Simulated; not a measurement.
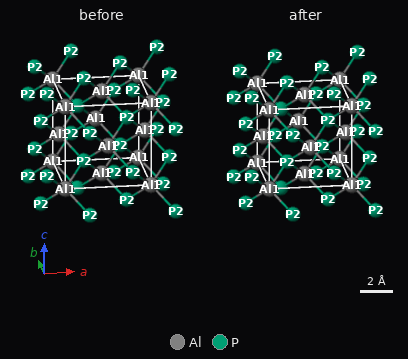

The structure of a crystal of AlP (set up in F-43m) before (left) and after (right) a relaxation, at one scale.

Style: ball-and-stick. Shown: the conventional cell (4 times the calculation's cell), from a free direction. Lengths and directions refer to the drawn axes.

Case: relaxed at 12 GPa.

Level of theory: DFT PBE, scalar-relativistic, plane waves, PAW.

Input file:
```yaml
crystal:
  lattice:
    - [0.0, 2.7538855106, 2.7538855106]
    - [2.7538855106, 0.0, 2.7538855106]
    - [2.7538855106, 2.7538855106, 0.0]
  atoms:
    - { symbol: Al, position: [0.0, 0.0, 0.0] }
    - { symbol: P, position: [0.75, 0.75, 0.75] }
basis:
  ecutwfc: 420
kpoints:
  mp_grid: { grid: [8, 8, 8] }
hamiltonian:
  xc: pbe
scf:
  occupations: { method: fixed }
output:
  forces: true
  stress: true
  eigenvalues: true
relax:
  adjacent_minimum: "off"
  f_tol: 0.001
  max_steps: 60
  cell: { stress_tol: 0.02, p_target: 12.0 }
```

Command:
```bash
dft run input.yaml --threads 1 --pin off --max-ram 1228MiB --backend cpu --events-out ev --progress --plain --runs-dir out
```

> What changed between the two?

After 4 accepted moves (6 points after the start) the energy has risen by 76.9 meV per atom. With the target pressure of 12 GPa, the enthalpy E + pV changes by −92.5 meV per atom. All forces vanish by symmetry, so only the cell relaxes. Pressure: 0.00 GPa at the start and 12.00 GPa at the end. At 2 points the geometry stayed and the basis and grid were re-selected for the new cell (energy shift of 0.3 meV per atom at most each time). The atoms keep their places relative to the cell (all moves are under 0.005 Å). The drawn cell changes as follows: a = b = c 5.508 → 5.301 Å (−3.7 %); the volume changes by −10.8 %. Near-neighbour distances that change, for instance: Al1–P2 2.385 → 2.296 Å. The space group stays F-43m (No. 216). Cost: 17 s on 1 thread of Arm Neoverse N1, on a shared host, peak memory 0.28 GiB.
